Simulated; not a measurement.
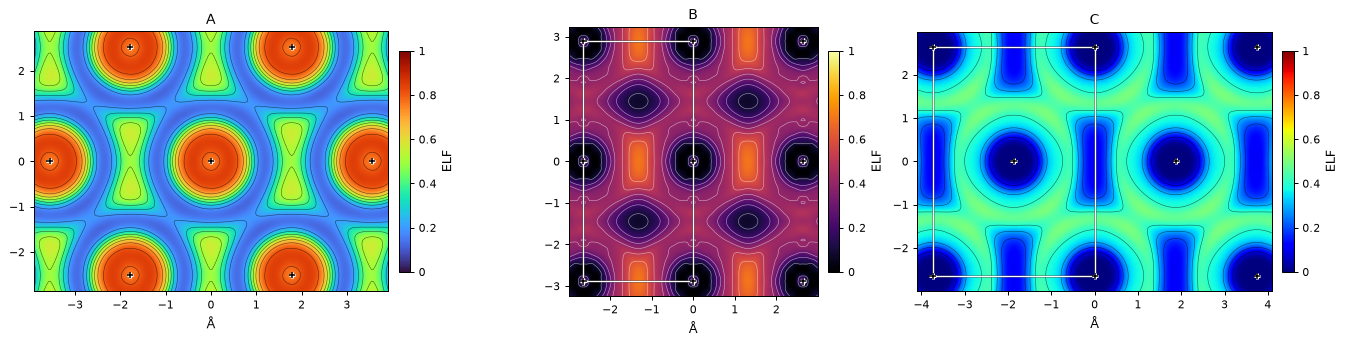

The electron localisation function of 3 systems, each on a plane through atoms (crosses mark nuclei in the plane).

All numbers below come from an electronic-structure code, Kohn-Sham DFT of a periodic cell, r2SCAN, built-in PAW.

System 1: Sb, the (101) plane of the conventional cell. Space group Im-3m; a cell that goes back to a database of computed crystals (as listed there, or changed since), not necessarily the ambient phase; computed pressure about 2 GPa in this cell.

```xyz
2
Lattice="3.7427 0.0000 0.0000 0.0000 3.7427 0.0000 0.0000 0.0000 3.7427" Properties=species:S:1:pos:R:3 pbc="T T T"
Sb    0.0000    0.0000    0.0000
Sb    1.8713    1.8713    1.8713
```

System 2: Ge, the (11̄0) plane of the conventional cell. Space group Cmmm; a cell that goes back to a database of computed crystals (as listed there, or changed since), not necessarily the ambient phase.

System 3: Hf, the (011̄) plane of the conventional cell. Space group Im-3m.

```
CELL_PARAMETERS angstrom
3.56121 0.00000 0.00000
0.00000 3.56121 0.00000
0.00000 0.00000 3.56121
ATOMIC_POSITIONS crystal
Hf 0.00000 0.00000 0.00000
Hf 0.50000 0.50000 0.50000
```

### Which map belongs to which system?

Panel A is system 3, Hf: the plane holds Hf. Hf–Hf (3.08 Å): the ELF is about 0.20 at the midpoint; no localised pair shows between them. Panel B is system 2, Ge: the plane holds Ge. Ge–Ge (2.64 Å): the ELF peaks at about 0.70 between the atoms. Panel C is system 1, Sb: the plane holds Sb. Sb–Sb (3.24 Å): the ELF is about 0.45 at the midpoint.

Cost: 3 timed runs behind this (r2SCAN single point) needed 9.3 to 9.9 s of wall time each, on 2 threads of Intel Xeon at 2.5 GHz (Skylake/Cascade Lake). Launch command: `dft run input.yaml --threads 2 --pin off --max-ram 5632MiB --backend cpu --events-out ev --progress --plain --runs-dir out`. The hosts were shared with other jobs. The program was a development build.
